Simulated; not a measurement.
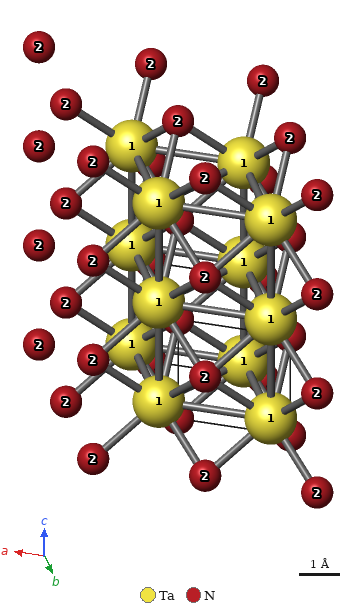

This is a symmetric starting cell of TaN. Style: ball-and-stick. Shown: the cell of the calculation, repeated 2 × 2 × 3 with one cell outlined, from a free direction.

Method: DFT PBE, scalar-relativistic, plane waves, PAW. Settings: plane-wave cutoff 420 eV; k-point mesh 18 × 18 × 14; occupations gaussian; smearing width 0.1 eV; no spin polarisation.

Now this is done to it. All lengths are scaled by +0.7 % (volume +2.2 %), the atoms keeping their fractional coordinates. No relaxation follows. The starting cell wasn't computed here and needn't be at equilibrium, so pressure and forces aren't due to the change alone.

The input:
```yaml
crystal:
  lattice:
    - [2.95953439, 0.0, 0.0]
    - [-1.479767195, 2.5630319652, 0.0]
    - [0.0, 0.0, 2.90413239]
  atoms:
    - { symbol: Ta, position: [0.3333333333, 0.6666666667, 0.5] }
    - { symbol: "N", position: [0.0, 0.0, 0.0] }
basis:
  ecutwfc: 420
kpoints:
  mp_grid: { grid: [18, 18, 14] }
hamiltonian:
  xc: pbe
scf:
  occupations: { method: gaussian, width: 0.1 }
output:
  forces: true
  stress: true
  eigenvalues: true
```

Launched with:
```bash
dft run input.yaml --threads 1 --pin off --max-ram 1331MiB --backend cpu --events-out ev --progress --plain --runs-dir out
```

**Predict the response.**

The pressure is −2.8 GPa (not all of it need come from the change, since the unchanged cell can be under pressure at this level too). The principal stresses (compression positive) are −2.6 GPa along c and −2.9 GPa across it. All forces vanish by symmetry. Near-neighbour distances before and after: Ta–Ta 2.938 → 2.960 Å, Ta–Ta 2.883 → 2.904 Å, N–Ta 2.226 → 2.242 Å. The space group stays P-6m2 (No. 187).

The PBE single point behind this (2 atoms in its input) needed 3.5 s on one thread (processor not recorded). The program was a development build.
